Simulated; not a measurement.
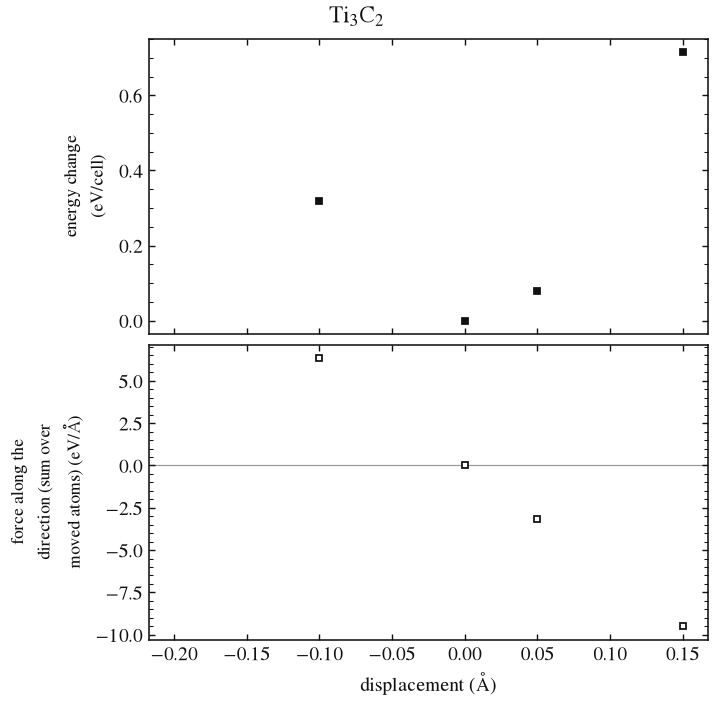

The plot gives the computed energy change and force along the direction (sum over moved atoms) against displacement for Ti₃C₂, space group P6_3/mmc (No. 194).

Structure:
```xyz
10
Lattice="3.0421 0.0000 0.0000 -1.5210 2.6345 0.0000 0.0000 0.0000 14.9846" Properties=species:S:1:pos:R:3 pbc="T T T"
Ti    0.0000    1.7564   12.6439
Ti    1.5210    0.8782    5.1516
Ti    1.5210    0.8782    2.3407
Ti    0.0000    1.7564    9.8331
Ti    0.0000    0.0000    0.0000
Ti    0.0000    0.0000    7.4923
C     1.5210    0.8782   13.7017
C     0.0000    1.7564    6.2094
C     1.5210    0.8782    8.7753
C     0.0000    1.7564    1.2830
```

Method: all atoms of one element of a crystal moved along a line, all else fixed, by plane-wave density functional theory with PAW datasets, free energies less that of the undisturbed cell; scalar-relativistic. Level: PBEsol, no spin polarisation.

```tsv
setting	value
wave cutoff	420 eV
k mesh	18×18×4
occupations	Gaussian
smearing width	0.15 eV
k shift	(0, 0, 0) (mesh steps)
start	relaxed
moved element	C
direction	(-0.5, -0.866, 0) (Cartesian unit vector)
```

The point at displacement −0.20 Å is left out of the plot. What does the calculation give there?

```
displacement (Å)  energy change (eV/cell)  force along the direction (sum over moved atoms) (eV/Å)
           -0.20                     1.27                                                     12.6
```

Time and hardware: 5 of the runs behind this (PBEsol single point; inputs of 10 atoms) took 24 to 98 s of wall time each (median 80 s), on 2 threads of Arm Neoverse V2 or Intel Xeon Platinum 8488C (Sapphire Rapids). Launch command: `dft run input.yaml --threads 2 --pin off --max-ram 5120MiB --backend cpu --events-out ev --progress --plain --runs-dir out`. The hosts were shared with other jobs. The program was a development build.
